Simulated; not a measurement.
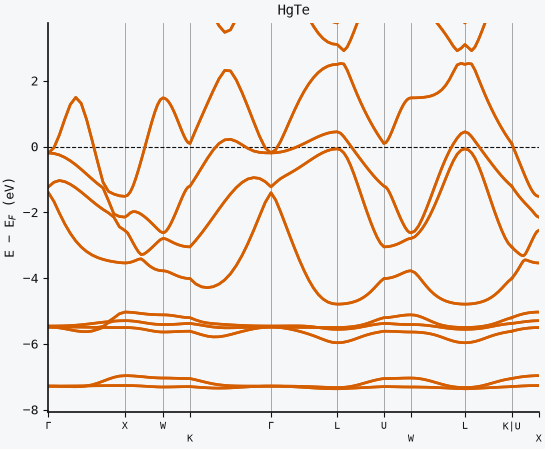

Band structure. Energies are counted from the Fermi level.

> What lattice type does the k path imply?

A face-centred cubic lattice: the path Γ–X–W–K–Γ–L–U–W–L–K|U–X runs through the special points of its Brillouin zone.

System: rocksalt HgTe, space group Fm-3m, 2 atoms in the primitive cell.

Space group Fm-3m (No. 225). a = 6.360 Å, b = 6.360 Å, c = 6.360 Å, α = 90.00°, β = 90.00°, γ = 90.00°
```tsv
atom	site	symmetry	x	y	z
Hg	4a	m-3m	0.0000	0.0000	0.0000
Te	4b	m-3m	0.5000	0.0000	0.0000
```

Computed with an electronic-structure code: PBEsol with D4 dispersion, built-in PAW, non-collinear spin, ferromagnetic start that ends with little or no moment, spin-orbit coupling, 7×7×7 k mesh, 420 eV cutoff, tetrahedron occupations.

> Metal, semiconductor or insulator?

A metal: 4 spinor bands cross the Fermi level along this path (the two partners of a degenerate pair count as two).

> Which levels at L lie nearest to the Fermi level?

At L the nearest levels lie 0.07 eV below and 0.45 eV above the Fermi level.

The PAW data sets were made with another functional. The cell is at −8 GPa in this functional. The usual form of HgTe is zincblende.

Cost: the PBEsol+D4 band structure with spin-orbit coupling behind this (2 atoms in its input) needed 2.2 min of wall time on one thread of Arm Neoverse V1, with a peak memory of 0.64 GiB. The host was shared, so the time is rough. The program was a development build.
